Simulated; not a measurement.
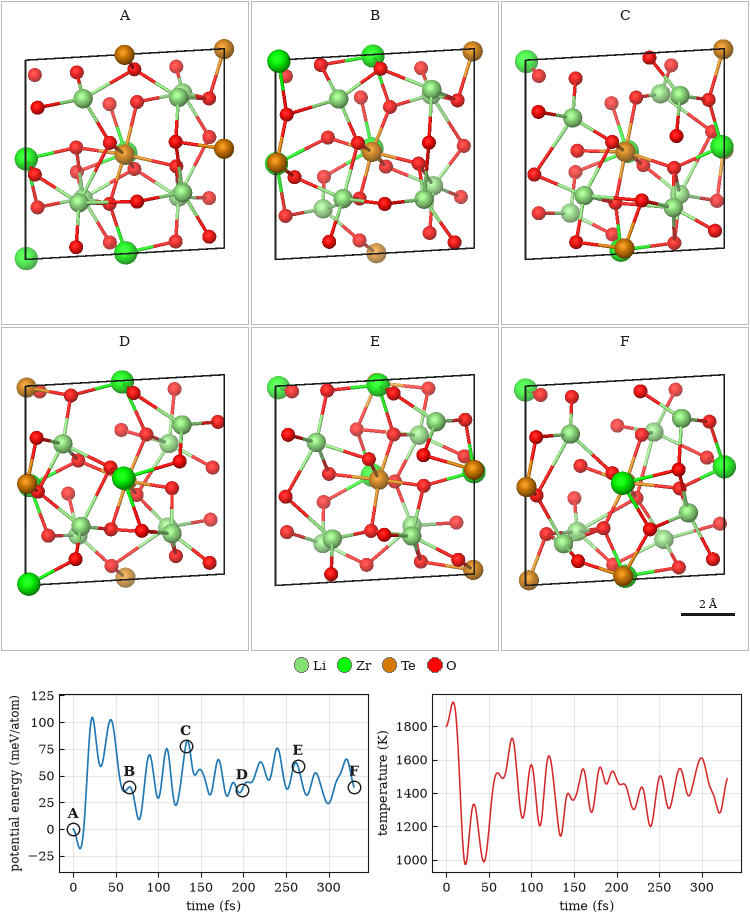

First-principles dynamics of Li2ZrTeO6 with a Li vacancy (39 atoms in the cell, charge -1), 330 fs long. Frames (A at 0 fs, B at 66 fs, C at 132 fs, D at 198 fs, E at 264 fs, F at 330 fs) and the history of the run. A ball-and-stick model of the simulation cell, seen along the c axis. Atoms that leave the cell re-enter on the other side. Bonds to atoms that aren't drawn are left out.

The calculation used an electronic-structure code, DFT PBE, scalar-relativistic, plane waves, PAW. Settings: plane-wave cutoff 420 eV; k-point mesh 2 × 2 × 2; Fermi-Dirac smearing 0.05 eV; low-accuracy preset; constant energy (NVE); velocities drawn for 1800 K; time step 1 fs.

Input
```yaml
accuracy: low
crystal:
  lattice:
    - [-5.1732, -2.986748, 4.616933]
    - [5.1732, -2.986748, 4.616933]
    - [0.0, 5.973497, 4.616933]
  atoms:
    - { symbol: Li, position: [0.286, 0.286, 0.286] }
    - { symbol: Li, position: [0.765, 0.765, 0.765] }
    - { symbol: Zr, position: [0.0002, 0.0002, 0.0002] }
    - { symbol: Te, position: [0.4942, 0.4942, 0.4942] }
    - { symbol: O, position: [0.543, 0.419, 0.251] }
    - { symbol: O, position: [0.251, 0.543, 0.419] }
    - { symbol: O, position: [0.419, 0.251, 0.543] }
    - { symbol: O, position: [0.754, 0.42, 0.557] }
    - { symbol: O, position: [0.557, 0.754, 0.42] }
    - { symbol: O, position: [0.42, 0.557, 0.754] }
    - { symbol: Li, position: [0.786, 0.786, 0.286] }
    - { symbol: Li, position: [0.265, 0.265, 0.765] }
    - { symbol: Zr, position: [0.5002, 0.5002, 0.0002] }
    - { symbol: Te, position: [0.9942, 0.9942, 0.4942] }
    - { symbol: O, position: [0.043, 0.919, 0.251] }
    - { symbol: O, position: [0.751, 0.043, 0.419] }
    - { symbol: O, position: [0.919, 0.751, 0.543] }
    - { symbol: O, position: [0.254, 0.92, 0.557] }
    - { symbol: O, position: [0.057, 0.254, 0.42] }
    - { symbol: O, position: [0.92, 0.057, 0.754] }
    - { symbol: Li, position: [0.786, 0.286, 0.786] }
    - { symbol: Zr, position: [0.5002, 0.0002, 0.5002] }
    - { symbol: Te, position: [0.9942, 0.4942, 0.9942] }
    - { symbol: O, position: [0.043, 0.419, 0.751] }
    - { symbol: O, position: [0.751, 0.543, 0.919] }
    - { symbol: O, position: [0.919, 0.251, 0.043] }
    - { symbol: O, position: [0.254, 0.42, 0.057] }
    - { symbol: O, position: [0.057, 0.754, 0.92] }
    - { symbol: O, position: [0.92, 0.557, 0.254] }
    - { symbol: Li, position: [0.286, 0.786, 0.786] }
    - { symbol: Li, position: [0.765, 0.265, 0.265] }
    - { symbol: Zr, position: [0.0002, 0.5002, 0.5002] }
    - { symbol: Te, position: [0.4942, 0.9942, 0.9942] }
    - { symbol: O, position: [0.543, 0.919, 0.751] }
    - { symbol: O, position: [0.251, 0.043, 0.919] }
    - { symbol: O, position: [0.419, 0.751, 0.043] }
    - { symbol: O, position: [0.754, 0.92, 0.057] }
    - { symbol: O, position: [0.557, 0.254, 0.92] }
    - { symbol: O, position: [0.42, 0.057, 0.254] }
total_charge: -1
basis:
  ecutwfc: 420.0
kpoints:
  mp_grid: { grid: [2, 2, 2] }
hamiltonian:
  xc: pbe
scf:
  occupations: { method: fermi_dirac, width: 0.05 }
  lower_state_search: "off"
md:
  timestep: 1
  n_steps: 330
  ensemble: nve
  temperature: 1800.0
  initial_velocities: maxwell_boltzmann
  seed: 396816
```

Command:
```bash
dft run input.yaml --threads 4 --pin off --max-ram 10240MiB --backend cpu --events-out ev --progress --plain --runs-dir out
```

**What happens in this trajectory?**

Over the second half the temperature averages 1423 K (spread ±94 K). The potential energy in the second half lies on average 47.4 meV per atom above the first frame. In the second half of the run the atoms are, in the root-mean-square, this far from where they began (common drift taken out): Li 0.87 Å, O 0.36 Å, Zr 0.20 Å, Te 0.16 Å. Against the typical shortest distance between atoms in the first frame, about 2.0 Å these are large excursions, but over 330 fs one can't yet tell strong vibration from the start of diffusion.

Limits of the set-up: the program's low-accuracy preset was used; the periodic images lie only 7.5 Å apart, so the values are limited by the cell's size; the cell is charged, on a uniform background, and energies carry no finite-size correction.

Cost: 18 min on 4 threads of Intel(R) Xeon(R) 6975P-C (Granite Rapids), with other jobs on the host, peak memory 2.3 GiB.
